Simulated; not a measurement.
Run report: ZrIr, geometry relaxation

System: ZrIr (Pm-3m, 2 atoms in the cell).
Method: DFT, PBE, plane waves, PAW, no spin polarisation.

The structure derives from an entry of the Crystallography Open Database. Some settings of this run were made unusual or wrong on purpose.

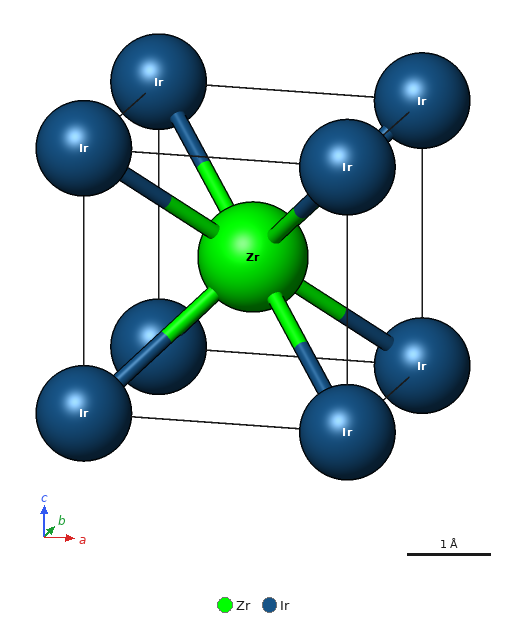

*The input geometry (ball-and-stick view of the cell of the calculation, seen slightly off an axis).*

Near neighbours in the crystal (not all of them lie inside the picture): Zr has 8 Ir at 2.87 Å; Ir has 8 Zr at 2.87 Å.

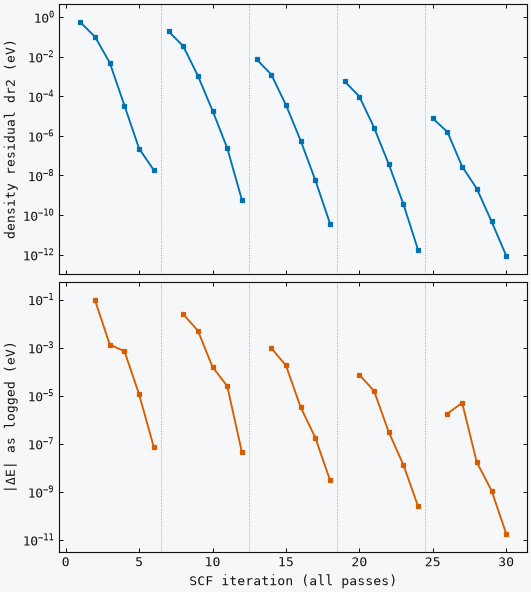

*Convergence of the self-consistent field: density residual dr2 and size of the energy change against the SCF iteration. The dotted lines part the SCF passes of the relaxation: geometry steps, rejected trials and re-solves on a re-selected basis.*

The 5 passes take 6 iterations each, 30 in all.

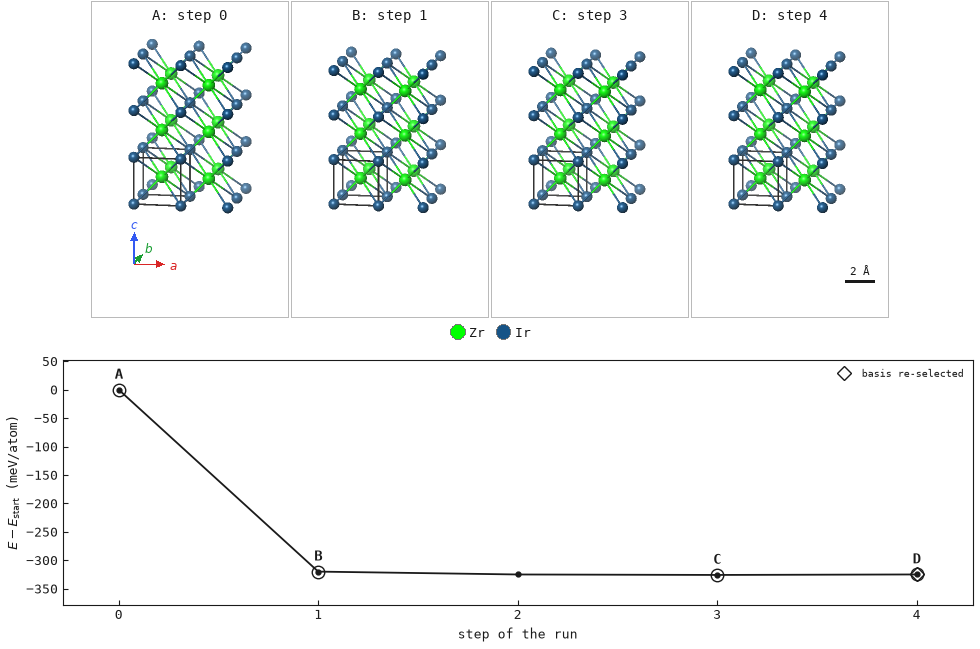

*Frames of the relaxation (ball-and-stick view of the cell of the calculation, repeated 2 × 2 × 3, seen slightly off an axis) above the curves, on which the letters mark them (the first geometry is step 0 here and step 1 in the log).*

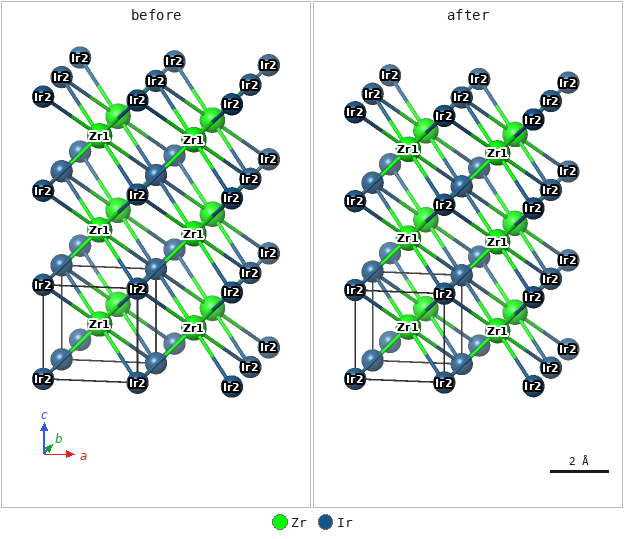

*Before (left) and after (right) the relaxation, at one scale (ball-and-stick view of the cell of the calculation, repeated 2 × 2 × 3, seen slightly off an axis).*

After 3 geometry steps the energy has fallen by 326 meV per atom. All forces vanish by symmetry, so only the cell relaxes. Pressure: −30.81 GPa at the start and −0.01 GPa at the end. The atoms keep their places relative to the cell (all moves are under 0.005 Å). The drawn cell changes as follows: a = b = c 3.318 → 3.134 Å (−5.6 %); the volume changes by −15.7 %. Among the contacts that change: Zr1–Ir2 2.873 → 2.714 Å. The space group stays Pm-3m (No. 221). A last SCF at the same geometry on a re-selected plane-wave basis shifts the energy by +0.9 meV per atom. (Atoms are counted from 1 in the order of the input.)

The input that produced these results follows, with the program's output.

Input:
```yaml
crystal:
  lattice:
    - [3.318, 0.0, 0.0]
    - [0.0, 3.318, 0.0]
    - [0.0, 0.0, 3.318]
  atoms:
    - { symbol: Zr, position: [0.5, 0.5, 0.5] }
    - { symbol: Ir, position: [0.0, 0.0, 0.0] }
kpoints:
  mp_grid: { grid: [1, 1, 1] }
scf:
  occupations: { method: fermi_dirac, width: 0.05 }
  max_iter: 75
hamiltonian:
  xc: pbe
  pseudopotentials: { kind: paw }
output:
  forces: true
  stress: true
relax:
  f_tol: 0.005
  max_steps: 50
  cell: {}
```

Run as:
```bash
dft run input.yaml --threads 1 --pin off --max-ram 2048MiB --backend cpu --events-out ev --progress --plain --runs-dir out
```

The program's output:
```
The last accepted step is kept in [file] (removed where the run ends without a failure and the disk answers)
Engine: dft, x86_64-unknown-linux-gnu
Pseudopotentials: kind: paw
Pseudopotential: Zr, paw, valence charge 12, recommended cutoff 420 eV (normal), Zr.paw
Pseudopotential: Ir, paw, valence charge 17, recommended cutoff 420 eV (normal), Ir.paw
Functional definition: PBE
  parameter kappa = 0.804
  parameter beta = 0.06672455060314922
  exchange = pbe_x(kappa = kappa, mu = beta*pi^2/3)
  correlation = pbe_c(beta = beta)
Crystal: 2 atoms, lattice volume = 36.528 Å³
Basis set: ecut = 420 eV, 739 PW (Γ), exchange–correlation on 48×48×48 points (8 copies of the dense FFT grid, shifted against one another)
Bands: 19, of which v1, the nominal top of the filled ones, is band 15 counted from 1 (14 counted from 0)
Symmetry: 48 space group operations
Space group: Pm-3m (ITA 221), of the structure as read, at distance tolerance 3.3e-5 Å
k-points: 1
Non-local potential: Zr, projectors of the file, l = 0: 3, l = 1: 2, l = 2: 2, l = 3: 2
Non-local potential: Ir, projectors of the file, l = 0: 3, l = 1: 2, l = 2: 2, l = 3: 1
PAW form: soft (Blöchl's): semilocal exchange-correlation on the pseudo side does not see the compensation charge
PAW one-centre angular grid: Zr, 590 points (default); XC on 64 Gauss nodes
PAW one-centre angular grid: Ir, 590 points (default); XC on 64 Gauss nodes
Initial density: superposition of atomic densities (neutral atoms: chi_scale 0, normalization atom), corrected by the library's trained network
Initial wavefunctions: pseudopotential atomic-orbital guess
Functional: x = pbe(κ = 0.804, μ = 0.2195149727645171), c = pbe(β = 0.06672455060314922)
SCF iter   1: F=—  HF=-16127.077853 eV  |F-HF|=—  |Δ(HF+E_count)|=         —  Δρ=4.90e-2  dr2=5.38e-1  ethr=1.77e-3  ⟨swp⟩=4.0  Hψ=74  notcnv=0
preconditioner: auto → none  [insulator: Δε(μ)=3.682 eV  Ē_g=15.000 eV  σ=0.050 eV  W_gap=0.75  n_scr=6 (ndim 8)  ℏωp=26.8 eV  f_vac=0.000  D(μ)=15.00/eV (n_scr^D=388)  ε∞_Penn≈4.2]
SCF iter   2: F=—  HF=-16126.986085 eV  |F-HF|=—  |Δ(HF+E_count)|=   9.18e-2  Δρ=2.34e-2  dr2=9.91e-2  ethr=1.77e-3  ⟨swp⟩=2.0  Hψ=35  notcnv=0
SCF iter   3: F=—  HF=-16126.987410 eV  |F-HF|=—  |Δ(HF+E_count)|=   1.33e-3  Δρ=5.18e-3  dr2=4.92e-3  ethr=3.42e-4  ⟨swp⟩=1.0  Hψ=19  notcnv=0
SCF iter   4: F=—  HF=-16126.988119 eV  |F-HF|=—  |Δ(HF+E_count)|=   7.09e-4  Δρ=5.10e-4  dr2=3.38e-5  ethr=1.70e-5  ⟨swp⟩=3.0  Hψ=33  notcnv=0
SCF iter   5: F=—  HF=-16126.988130 eV  |F-HF|=—  |Δ(HF+E_count)|=   1.13e-5  Δρ=3.38e-5  dr2=2.25e-7  ethr=1.16e-7  ⟨swp⟩=3.0  Hψ=33  notcnv=0
SCF iter   6: F=-16126.988130 eV  HF=-16126.988130 eV  |F-HF|=1.29e-8  |Δ(HF+E_count)|=   7.18e-8  Δρ=7.37e-6  dr2=1.87e-8  ethr=3.45e-10  ⟨swp⟩=4.0  Hψ=63  notcnv=0
SCF 1 converged in 6 iterations: F = -16126.988130 eV  dr2 = 1.87e-8
  greatest PAW one-centre occupation: 1.001 electrons in one spin orbital (limit 2), on the Ir atom at site 1 (counted from 0), in its partial waves of l = 1
relax step   1: F+E_penalty+E_count = -16126.98813030 eV  Δ(F+E_penalty+E_count) = +0.000e0 eV  max|allowed force component| = 1.379e-25 eV/Å  Δτ_max = 0.0000 Å  P = -30.808 GPa  Ω = 36.528 Å³  (6 SCF iters, dr2 threshold 1.00e-7 eV, accepted)
Crystal: 2 atoms, lattice volume = 31.442 Å³
Basis set: ecut = 420 eV, 619 PW (Γ), exchange–correlation on 48×48×48 points (8 copies of the dense FFT grid, shifted against one another)
Initial density: handed on by an earlier stage of this run
Initial wavefunctions: those handed on with the density
iter 1 solved again at ethr=6.51e-4 eV; its pass at ethr=3.10e-3 eV (dr2=1.89e-1 eV) is discarded
SCF iter   1: F=—  HF=-16127.657647 eV  |F-HF|=—  |Δ(HF+E_count)|=         —  Δρ=1.98e-2  dr2=1.90e-1  ethr=6.51e-4  ⟨swp⟩=1.0  Hψ=102  notcnv=0
preconditioner: auto → none  [insulator: Δε(μ)=4.239 eV  Ē_g=16.016 eV  σ=0.050 eV  W_gap=0.75  n_scr=6 (ndim 8)  ℏωp=28.9 eV  f_vac=0.000  D(μ)=15.00/eV (n_scr^D=436)  ε∞_Penn≈4.2]
SCF iter   2: F=—  HF=-16127.633091 eV  |F-HF|=—  |Δ(HF+E_count)|=   2.46e-2  Δρ=8.15e-3  dr2=3.40e-2  ethr=6.51e-4  ⟨swp⟩=1.0  Hψ=19  notcnv=0
SCF iter   3: F=—  HF=-16127.628001 eV  |F-HF|=—  |Δ(HF+E_count)|=   5.09e-3  Δρ=1.61e-3  dr2=1.09e-3  ethr=1.17e-4  ⟨swp⟩=2.0  Hψ=22  notcnv=0
SCF iter   4: F=—  HF=-16127.627846 eV  |F-HF|=—  |Δ(HF+E_count)|=   1.56e-4  Δρ=2.89e-4  dr2=1.87e-5  ethr=3.76e-6  ⟨swp⟩=1.0  Hψ=19  notcnv=0
SCF iter   5: F=—  HF=-16127.627820 eV  |F-HF|=—  |Δ(HF+E_count)|=   2.51e-5  Δρ=3.73e-5  dr2=2.41e-7  ethr=6.45e-8  ⟨swp⟩=3.0  Hψ=32  notcnv=0
SCF iter   6: F=-16127.627820 eV  HF=-16127.627820 eV  |F-HF|=6.18e-11  |Δ(HF+E_count)|=   4.45e-8  Δρ=2.00e-6  dr2=5.82e-10  ethr=6.90e-10  ⟨swp⟩=4.0  Hψ=56  notcnv=0
SCF 2 converged in 6 iterations: F = -16127.627820 eV  dr2 = 5.82e-10
  greatest PAW one-centre occupation: 1.002 electrons in one spin orbital (limit 2), on the Ir atom at site 1 (counted from 0), in its partial waves of l = 1
relax step   2: F+E_penalty+E_count = -16127.62782048 eV  Δ(F+E_penalty+E_count) = -6.397e-1 eV  max|allowed force component| = 1.249e-28 eV/Å  Δτ_max = 0.0000 Å  P = -5.463 GPa  Ω = 31.442 Å³  energy of the carried Pulay correction = +1.130e-3 eV  (6 SCF iters, dr2 threshold 2.00e-7 eV, accepted)
Crystal: 2 atoms, lattice volume = 30.527 Å³
iter 1 solved again at ethr=2.82e-5 eV; its pass at ethr=3.10e-3 eV (dr2=8.18e-3 eV) is discarded
SCF iter   1: F=—  HF=-16127.639078 eV  |F-HF|=—  |Δ(HF+E_count)|=         —  Δρ=4.03e-3  dr2=7.31e-3  ethr=2.82e-5  ⟨swp⟩=1.0  Hψ=99  notcnv=0
preconditioner: auto → none  [insulator: Δε(μ)=4.487 eV  Ē_g=16.266 eV  σ=0.050 eV  W_gap=0.75  n_scr=6 (ndim 8)  ℏωp=29.3 eV  f_vac=0.000  D(μ)=15.00/eV (n_scr^D=436)  ε∞_Penn≈4.2]
SCF iter   2: F=—  HF=-16127.638125 eV  |F-HF|=—  |Δ(HF+E_count)|=   9.53e-4  Δρ=1.64e-3  dr2=1.25e-3  ethr=2.52e-5  ⟨swp⟩=1.0  Hψ=19  notcnv=0
SCF iter   3: F=—  HF=-16127.637944 eV  |F-HF|=—  |Δ(HF+E_count)|=   1.81e-4  Δρ=3.09e-4  dr2=3.62e-5  ethr=4.31e-6  ⟨swp⟩=1.0  Hψ=19  notcnv=0
SCF iter   4: F=—  HF=-16127.637940 eV  |F-HF|=—  |Δ(HF+E_count)|=   3.33e-6  Δρ=5.58e-5  dr2=5.78e-7  ethr=1.25e-7  ⟨swp⟩=1.0  Hψ=19  notcnv=0
iter 5 did not close the SCF: its close was put off for the readings that it lacked (scf_convergence_deferred on its scf_iter line)
SCF iter   5: F=-16127.637940 eV  HF=-16127.637940 eV  |F-HF|=1.80e-9  |Δ(HF+E_count)|=   1.79e-7  Δρ=6.90e-6  dr2=5.80e-9  ethr=1.99e-9  ⟨swp⟩=3.0  Hψ=31  notcnv=0
SCF iter   6: F=-16127.637940 eV  HF=-16127.637940 eV  |F-HF|=2.18e-11  |Δ(HF+E_count)|=   3.07e-9  Δρ=3.62e-7  dr2=3.74e-11  ethr=2.00e-11  ⟨swp⟩=1.0  Hψ=55  notcnv=0
SCF 3 converged in 6 iterations: F = -16127.637940 eV  dr2 = 3.74e-11
  greatest PAW one-centre occupation: 1.003 electrons in one spin orbital (limit 2), on the Ir atom at site 1 (counted from 0), in its partial waves of l = 1
relax step   3: F+E_penalty+E_count = -16127.63794049 eV  Δ(F+E_penalty+E_count) = -1.012e-2 eV  max|allowed force component| = 8.546e-31 eV/Å  Δτ_max = 0.0000 Å  P = +2.212 GPa  Ω = 30.527 Å³  energy of the carried Pulay correction = +1.352e-3 eV  (6 SCF iters, dr2 threshold 2.00e-7 eV, accepted)
Crystal: 2 atoms, lattice volume = 30.777 Å³
iter 1 solved again at ethr=1.85e-6 eV; its pass at ethr=3.10e-3 eV (dr2=5.36e-4 eV) is discarded
SCF iter   1: F=—  HF=-16127.639670 eV  |F-HF|=—  |Δ(HF+E_count)|=         —  Δρ=1.12e-3  dr2=5.67e-4  ethr=1.85e-6  ⟨swp⟩=2.0  Hψ=87  notcnv=0
preconditioner: auto → none  [insulator: Δε(μ)=4.487 eV  Ē_g=16.221 eV  σ=0.050 eV  W_gap=0.75  n_scr=6 (ndim 8)  ℏωp=29.2 eV  f_vac=0.000  D(μ)=15.00/eV (n_scr^D=436)  ε∞_Penn≈4.2]
SCF iter   2: F=—  HF=-16127.639596 eV  |F-HF|=—  |Δ(HF+E_count)|=   7.42e-5  Δρ=4.56e-4  dr2=9.64e-5  ethr=1.85e-6  ⟨swp⟩=1.0  Hψ=19  notcnv=0
SCF iter   3: F=—  HF=-16127.639580 eV  |F-HF|=—  |Δ(HF+E_count)|=   1.57e-5  Δρ=8.30e-5  dr2=2.62e-6  ethr=3.32e-7  ⟨swp⟩=1.0  Hψ=19  notcnv=0
iter 4 did not close the SCF: its close was put off for the readings that it lacked (scf_convergence_deferred on its scf_iter line)
SCF iter   4: F=-16127.639580 eV  HF=-16127.639580 eV  |F-HF|=1.78e-10  |Δ(HF+E_count)|=   3.09e-7  Δρ=1.45e-5  dr2=3.74e-8  ethr=9.02e-9  ⟨swp⟩=1.0  Hψ=19  notcnv=0
iter 5 did not close the SCF: its close was put off for the readings that it lacked (scf_convergence_deferred on its scf_iter line)
SCF iter   5: F=-16127.639580 eV  HF=-16127.639580 eV  |F-HF|=2.42e-10  |Δ(HF+E_count)|=   1.32e-8  Δρ=1.83e-6  dr2=3.58e-10  ethr=1.29e-10  ⟨swp⟩=3.0  Hψ=32  notcnv=0
SCF iter   6: F=-16127.639580 eV  HF=-16127.639580 eV  |F-HF|=3.64e-12  |Δ(HF+E_count)|=  2.49e-10  Δρ=9.67e-8  dr2=1.73e-12  ethr=1.23e-12  ⟨swp⟩=1.0  Hψ=55  notcnv=0
SCF 4 converged in 6 iterations: F = -16127.639580 eV  dr2 = 1.73e-12
relax step   4: F+E_penalty+E_count = -16127.63957970 eV  Δ(F+E_penalty+E_count) = -1.639e-3 eV  max|allowed force component| = 5.785e-30 eV/Å  Δτ_max = 0.0000 Å  P = -0.010 GPa  Ω = 30.777 Å³  energy of the carried Pulay correction = +1.291e-3 eV  (6 SCF iters, dr2 threshold 2.00e-7 eV, accepted)
Initial wavefunctions: pseudopotential atomic-orbital guess (no wavefunctions were taken with the density)
iter 1 solved again at ethr=3.15e-8 eV; its pass at ethr=3.10e-3 eV (dr2=9.13e-6 eV) is discarded
SCF iter   1: F=—  HF=-16127.637854 eV  |F-HF|=—  |Δ(HF+E_count)|=         —  Δρ=4.30e-4  dr2=7.63e-6  ethr=3.15e-8  ⟨swp⟩=3.0  Hψ=139  notcnv=0
preconditioner: auto → none  [insulator: Δε(μ)=4.478 eV  Ē_g=16.218 eV  σ=0.050 eV  W_gap=0.75  n_scr=6 (ndim 8)  ℏωp=29.2 eV  f_vac=0.000  D(μ)=15.00/eV (n_scr^D=436)  ε∞_Penn≈4.2]
SCF iter   2: F=—  HF=-16127.637853 eV  |F-HF|=—  |Δ(HF+E_count)|=   1.80e-6  Δρ=2.06e-4  dr2=1.57e-6  ethr=2.63e-8  ⟨swp⟩=2.0  Hψ=20  notcnv=0
SCF iter   3: F=—  HF=-16127.637847 eV  |F-HF|=—  |Δ(HF+E_count)|=   5.07e-6  Δρ=1.80e-5  dr2=2.83e-8  ethr=5.40e-9  ⟨swp⟩=2.0  Hψ=30  notcnv=0
SCF iter   4: F=—  HF=-16127.637847 eV  |F-HF|=—  |Δ(HF+E_count)|=   1.69e-8  Δρ=4.34e-6  dr2=2.15e-9  ethr=9.77e-11  ⟨swp⟩=3.0  Hψ=37  notcnv=0
SCF iter   5: F=—  HF=-16127.637847 eV  |F-HF|=—  |Δ(HF+E_count)|=   1.14e-9  Δρ=4.57e-7  dr2=4.81e-11  ethr=7.40e-12  ⟨swp⟩=3.0  Hψ=31  notcnv=0
SCF iter   6: F=-16127.637847 eV  HF=-16127.637847 eV  |F-HF|=7.28e-12  |Δ(HF+E_count)|=  1.82e-11  Δρ=6.63e-8  dr2=8.99e-13  ethr=1.00e-12  ⟨swp⟩=5.0  Hψ=79  notcnv=0
SCF 5 converged in 6 iterations: F = -16127.637847 eV  dr2 = 8.99e-13
relax step   5: F+E_penalty+E_count = -16127.63784745 eV  Δ(F+E_penalty+E_count) = +1.732e-3 eV  max|allowed force component| = 3.366e-28 eV/Å  Δτ_max = 0.0000 Å  P = -0.012 GPa  Ω = 30.777 Å³  stress off target by 1.18e-2 GPa  SCF on the basis re-selected at this cell (its energy is not comparable with the rows above)  (6 SCF iters)
basis re-selected at this cell: Δ(F+E_penalty+E_count) = +1.732e-3 eV, ΔP = -0.002 GPa vs the last step (what re-selecting the basis moved, of the pressure what is left beyond the Pulay correction that the steps carried, after the strain that the cell walked since its last selection, with what the two solves' SCF thresholds leave and, on support functions, any second-order correction that the steps lacked; it is no measure of the basis error at this ecutwfc). This SCF's stress stands 1.18e-2 GPa from its target on what of the cell is left free (relax.cell.stress_tol is 5.00e-2 GPa) and its largest allowed force component is 3.37e-28 eV/Å (relax.f_tol is 5.00e-3 eV/Å): within both
SCF converged after 6 iterations
Free energy (F): -16127.637847 eV
Harris-Foulkes:  -16127.637847 eV  (|F-HF|=7.28e-12)
Internal energy: -16127.525380 eV  (E = F + TS)
E sigma→0 (E₀):  -16127.581614 eV
Entropy (-TS):   -0.112467 eV (-56.234 meV/atom)
Fermi energy:    24.994911 eV
--- Per-component energies (eV) ---
  E_band       = -116.912129
  E_kinetic    = 963.096173
  E_local      = -1699.549894  (includes V_loc(G=0)·N_el)
  E_nonlocal   = 162.467434
  E_hartree    = 635.838213
  E_xc         = -434.287198
  E_vxc        = -497.389447  (∫ρ·V_xc dr)
  E_paw        = -12180.842243  (= ΣΔE_a)
  E_vpaw       = -317.212898  (= ΣTr[D̂ρ^β])
  E_aug_tail   = 0.000094  (compensation charges beyond the density's cutoff)
  E_ewald      = -3574.247960
  E_smearing   = -0.112467  (= −TS)
  E_closure    = 0.000000  (closes the sum)
  Σ components = -16127.637847   (vs F -16127.637847, Δ=0.00e0)
--- Forces (eV/Å), atoms counted from 1 ---
  atom   1  Zr     0.00000000    -0.00000000    -0.00000000
  atom   2  Ir     0.00000000    -0.00000000     0.00000000
  max |Σ_I F_I| component: 3.50e-27 eV/Å
--- Stress (GPa, compression-positive) ---
       -0.011759      -0.000000      -0.000000
       -0.000000      -0.011759       0.000000
       -0.000000       0.000000      -0.011759
  P = ⅓ Tr σ = -0.0118 GPa (-0.118 kbar)
--- Relaxed structure (4 steps of the walk, 4 accepted, 1 SCFs on fresh bases) ---
  F+E_penalty+E_count = -16127.63784745 eV   max|allowed force component| = 3.366e-28 eV/Å   (the final SCF, on the basis selected at the relaxed cell)
  cell:  # Å, volume = 30.7767 Å³
    - [3.1338200599151205, 7.864213939581212e-34, 7.703719777548943e-34]
    - [7.864213939581212e-34, 3.133820059915121, 0.0]
    - [8.345696425678021e-34, 0.0, 3.1338200599151205]
  atoms:
    - { symbol: Zr, position: [0.49999999999999994, 0.49999999999999994, 0.49999999999999994] }
    - { symbol: Ir, position: [7.20780403590824e-44, -1.4511226225221844e-35, -1.4511226216775202e-35] }
```

Trajectory as extended XYZ (Å, eV, eV/Å), 5 frames, from step=1 to step=5:
```
2
Lattice="3.3180 0.0000 0.0000 0.0000 3.3180 0.0000 0.0000 0.0000 3.3180" Properties=species:S:1:pos:R:3:forces:R:3 step=1 energy=-16126.98813 pressure_GPa=-30.81
Zr    1.6590    1.6590    1.6590    0.0000   0.0000   0.0000
Ir    0.0000    0.0000    0.0000    0.0000   0.0000   0.0000
2
Lattice="3.1562 0.0000 0.0000 0.0000 3.1562 0.0000 0.0000 0.0000 3.1562" Properties=species:S:1:pos:R:3:forces:R:3 step=2 energy=-16127.62782 pressure_GPa=-5.46
Zr    1.5781    1.5781    1.5781    0.0000   0.0000   0.0000
Ir    0.0000    0.0000    0.0000    0.0000   0.0000   0.0000
2
Lattice="3.1253 0.0000 0.0000 0.0000 3.1253 0.0000 0.0000 0.0000 3.1253" Properties=species:S:1:pos:R:3:forces:R:3 step=3 energy=-16127.63794 pressure_GPa=2.21
Zr    1.5627    1.5627    1.5627    0.0000   0.0000   0.0000
Ir    0.0000    0.0000    0.0000    0.0000   0.0000   0.0000
2
Lattice="3.1338 0.0000 0.0000 0.0000 3.1338 0.0000 0.0000 0.0000 3.1338" Properties=species:S:1:pos:R:3:forces:R:3 step=4 energy=-16127.63958 pressure_GPa=-0.01
Zr    1.5669    1.5669    1.5669    0.0000   0.0000   0.0000
Ir    0.0000    0.0000    0.0000    0.0000   0.0000   0.0000
2
Lattice="3.1338 0.0000 0.0000 0.0000 3.1338 0.0000 0.0000 0.0000 3.1338" Properties=species:S:1:pos:R:3:forces:R:3 step=5 energy=-16127.63785 pressure_GPa=-0.01
Zr    1.5669    1.5669    1.5669    0.0000   0.0000   0.0000
Ir    0.0000    0.0000    0.0000    0.0000   0.0000   0.0000
```

What the run reported:

| quantity | value |
| --- | --- |
| outcome | converged |
| space group (tolerance 0.01 Å) | Pm-3m (221) |
| electrons treated | 29 |
| free energy | −16127.6378 eV |
| Fermi energy | 24.995 eV |
| pressure | −0.01 GPa |
| final volume | 30.78 Å³ |
| largest force (length of the vector) at the end | under 0.001 eV/Å |
| final cell | a = 3.134 Å, b = 3.134 Å, c = 3.134 Å, α = 90.00°, β = 90.00°, γ = 90.00° |
| hardware | 1 thread of AMD EPYC (Zen 5), 16 GiB of memory available, shared host |
| wall time | 0.64 s |
| peak memory | 0.42 GiB |

Diagnosis:

A setting was made wrong on purpose: one k-point for a small cell (`kpoints.mp_grid.grid`). One point cannot sample the zone of a small cell. The run converged all the same; its numbers are those of the faulty input and shouldn't be used.
